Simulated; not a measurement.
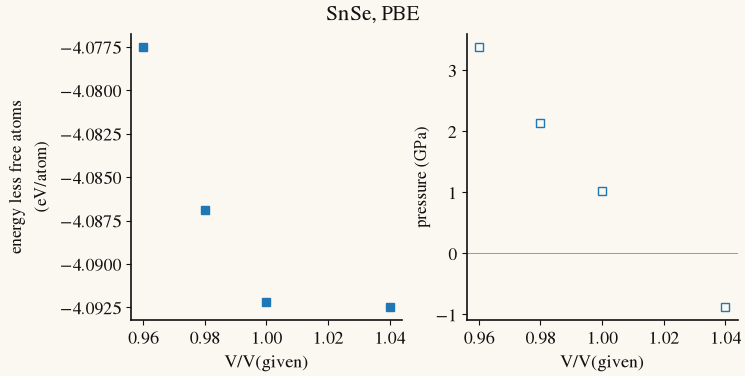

The plot gives the computed energy less free atoms and pressure against V/V(given) for SnSe, space group Fm-3m (No. 225).

Starting cell:
```yaml
crystal:
  lattice:
    - [0.00000, 3.01000, 3.01000]
    - [3.01000, 0.00000, 3.01000]
    - [3.01000, 3.01000, 0.00000]
  atoms:
    - { symbol: Sn, position: [0.00000, 0.00000, 0.00000] }
    - { symbol: Se, position: [0.50000, 0.50000, 0.50000] }
```

Calculation: periodic Kohn-Sham DFT of a crystal at fixed atoms, scaled to the stated factor times the given cell; pressure positive in compression, energy less spherical unpolarised free atoms. Level: PBE.

- method: all-electron LAPW
- relativity: scalar
- k mesh: 9×9×9
- occupations: Fermi–Dirac
- smearing width: 0.02 eV
- basis error target: 0.25 (meV/atom)
- nucleus: Gaussian

V(given) is 27.27 Å³/atom.

The point at V/V(given) 1.02 is left out of the plot. What does the calculation give there?

| V/V(given) | energy less free atoms (eV/atom) | pressure (GPa) |
| --- | --- | --- |
| 1.02 | −4.0940 | 0.020 |

Caveats: small gap, it may come from the mesh.

Timing: 5 timed runs behind this (inputs of 2 atoms) took 20 to 32 s of wall time each (median 20 s), on one thread (processor not recorded). The program was a development build.
